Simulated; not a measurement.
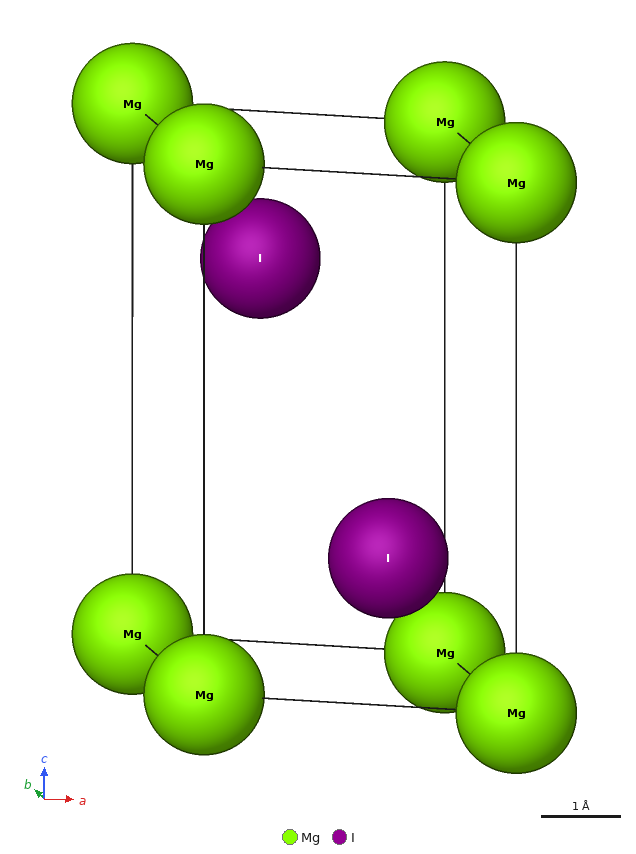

Drawn in the spheres-only manner and seen slightly off an axis. The wireframe shows the conventional unit cell. Cell: a = 4.16 Å, b = 4.16 Å, c = 6.87 Å, α = 90.00°, β = 90.00°, γ = 120.00°.

The structure is a measured structure from the Crystallography Open Database, scaled to 100.3 % of the listed volume; no relaxation was done. The program was used for an electronic-structure calculation on it.

Question: What does the picture show?

Answer: Formula: MgI2. The lattice is primitive hexagonal and the space group P-3m1 (No. 164). It belongs to the family called cadmium iodide (CdI₂, 1T) type. There are 3 atoms in the cell: 1 Mg, 2 I. Mg is linked to six I in an octahedral arrangement at about 2.9 Å. Each I atom has three Mg in a trigonal pyramidal arrangement at about 2.9 Å around it.

Method used: unnamed code, DFT, PAW plane waves, r2SCAN. It ran with plane-wave cutoff 500 eV, k-grid 7×7×4, Fermi-Dirac smearing of 0.1 eV, no spin polarisation.

Question: Does it come out as a metal, or with a gap?

Answer: An insulator at this level, with a gap of 4.15 eV on the k-mesh.

Question: What charge does Bader's analysis assign to each element?

Answer: Mg +1.68 e; I -0.84 e.

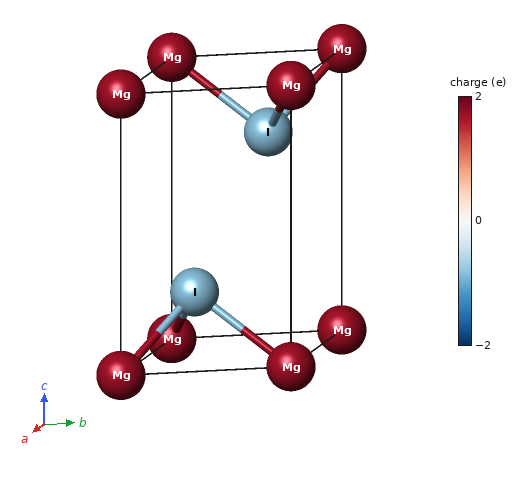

The atoms coloured by those charges. The run's cell of 3 atoms is drawn.

Question: Is the structure in equilibrium?

Answer: No. The largest force is 0.01 eV/Å. The pressure is 0.7 GPa, so the cell would expand.

Timing: the run behind this (3 atoms in its input) took 2.4 min (wall time) on one thread (processor not recorded). The command was `dft run input.yaml --threads 1 --pin off --max-ram 2560MiB --backend cpu --events-out ev --progress --plain --runs-dir out`. The program was a development build.
